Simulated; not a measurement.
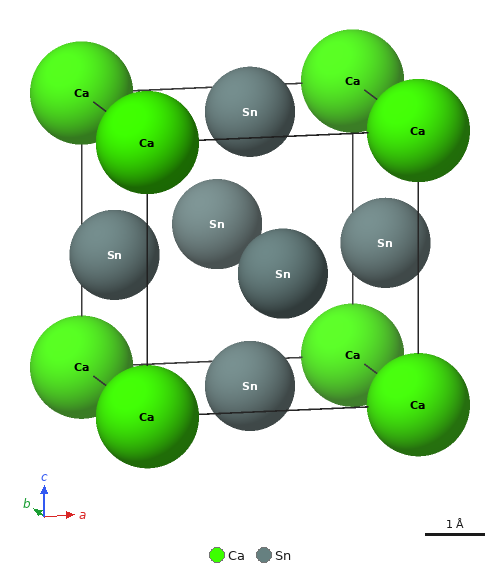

Starting structure of a crystal of CaSn3 (set up in Pm-3m). A spheres-only model of the cell of the calculation, seen slightly off an axis.

Method: DFT PBE+D3(BJ), scalar-relativistic, plane waves, PAW.

The input:
```yaml
crystal:
  lattice:
    - [4.74167395, 0.0, 0.0]
    - [0.0, 4.74167395, 0.0]
    - [0.0, 0.0, 4.74167395]
  atoms:
    - { symbol: Ca, position: [0.0, 0.0, 0.0] }
    - { symbol: Sn, position: [0.0, 0.5, 0.5] }
    - { symbol: Sn, position: [0.5, 0.5, 0.0] }
    - { symbol: Sn, position: [0.5, 0.0, 0.5] }
basis:
  ecutwfc: 420
kpoints:
  mp_grid: { grid: [10, 10, 10] }
hamiltonian:
  xc: pbe
  dispersion: d3bj
scf:
  occupations: { method: gaussian, width: 0.1 }
output:
  forces: true
  stress: true
  eigenvalues: true
  write_density: true
  write_potential: true
  elf: true
  volumetric_format: npy
relax:
  adjacent_minimum: "off"
  f_tol: 0.01
  max_steps: 80
  cell: { stress_tol: 0.05 }
```

Command:
```bash
dft run input.yaml --threads 1 --pin off --max-ram 2048MiB --backend cpu --events-out ev --progress --plain --runs-dir out
```

> Where does the relaxation end?

The atoms keep their places relative to the cell (all moves are under 0.005 Å). The drawn cell changes as follows: a = b = c 4.742 → 4.695 Å (−1.0 %); the volume changes by −2.9 %. Among the contacts that change: Sn2–Sn3 3.353 → 3.320 Å, Ca1–Sn2 3.353 → 3.320 Å. The space group stays Pm-3m (No. 221). Over 2 accepted moves (3 points after the start) the energy falls by 14.4 meV per cell of the calculation. All forces vanish by symmetry, so only the cell relaxes. The pressure goes from −1.41 to −0.02 GPa. The SCF was repeated once at an unchanged geometry on a basis and grid sized afresh for the cell, which shifted the energy by 0.5 meV per cell of the calculation at most. Cost: 45 s on 1 thread of Arm Neoverse V1, with other jobs on the host, peak memory 0.45 GiB.

History of the run:

```
step  E − E(0), meV/atom  pressure, GPa  volume, Å³/atom                      note
   0                0.00          -1.41           26.652                          
   1               -3.59           0.31           25.703                          
   2               -3.72          -0.02           25.870                          
   3               -3.59          -0.02           25.870  same geometry, new basis
```

The end point in the same view:

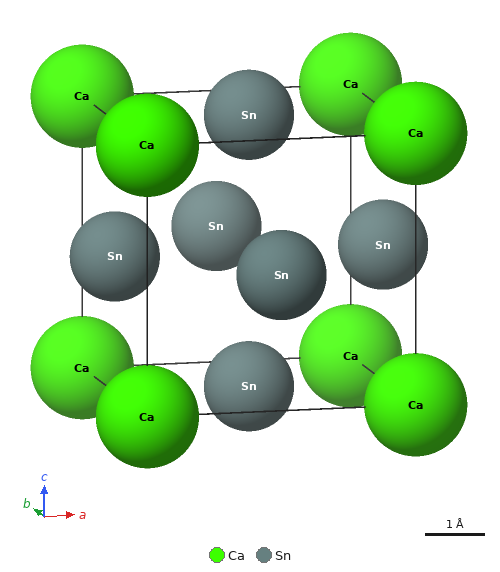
